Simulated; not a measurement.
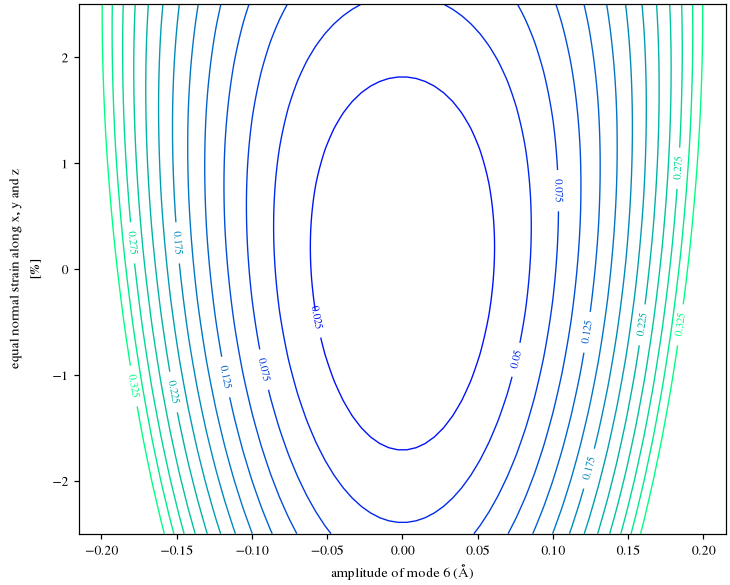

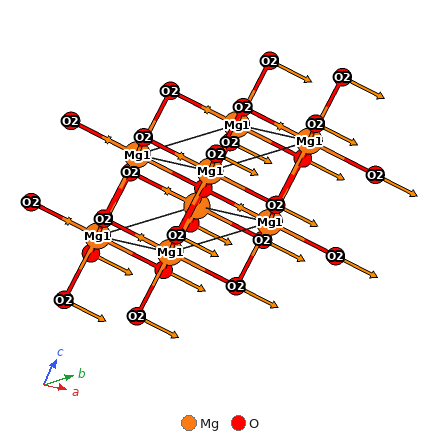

Energy landscape of MgO (Fm-3m, No. 225; 2 atoms in the cell). The energy is mapped over a normal mode and a strain (zone-centre modes of the 2-atom cell of this scan) (x, y and z along the cube axes). Coordinates scanned: (1) amplitude of mode 6 (365 cm⁻¹), largest displacement in the unstrained cell; (2) equal normal strain along x, y and z. Nothing is relaxed (the pattern is fixed in fractional coordinates). Grid: 11 × 7 points; 42 points were computed and 35 follow by symmetry. Points are written as (first, second). All energies are given in eV per cell relative to the lowest grid point. Method: DFT PBE, scalar-relativistic, plane waves, PAW. Settings: cutoff 520 eV, k-mesh 10×10×10, gaussian smearing 0.05 eV, no spin polarisation.

The picture shows contour lines labelled in eV (none above 0.325). Between grid points the surface is interpolated. The second picture is the structure at the lowest point

What does the map say about the system?

Answer. The lowest grid point is at (0.000 Å, 0.00 %). It is the only kind of minimum in the scanned range. The highest grid point, (−0.215 Å, −2.50 %), lies 0.637 eV above the lowest. The gap on the k-mesh is 4.5 eV at the lowest point and runs from 3.8 to 5.2 eV over the map.

Grid values (eV):

```tsv
second ↓, first →	−0.215	−0.172	−0.129	−0.086	−0.043	0.000	0.043	0.086	0.129	0.172	0.215
2.50	0.390	0.234	0.138	0.083	0.055	0.047	0.055	0.083	0.138	0.234	0.390
1.67	0.399	0.229	0.124	0.063	0.031	0.021	0.031	0.063	0.124	0.229	0.399
0.83	0.421	0.236	0.120	0.052	0.016	0.005	0.016	0.052	0.120	0.236	0.421
0.00	0.454	0.253	0.127	0.052	0.012	0.000	0.012	0.052	0.127	0.253	0.454
−0.83	0.500	0.283	0.146	0.063	0.019	0.006	0.019	0.063	0.146	0.283	0.500
−1.67	0.562	0.327	0.178	0.087	0.039	0.024	0.039	0.087	0.178	0.327	0.562
−2.50	0.637	0.385	0.223	0.124	0.071	0.055	0.071	0.124	0.223	0.385	0.637
```

Time for the 42 points that were run: 40 s on 1 thread of AMD EPYC 9R45 96-Core Processor (Zen 5), with other jobs on the host.

PAW datasets: the set soft_1.
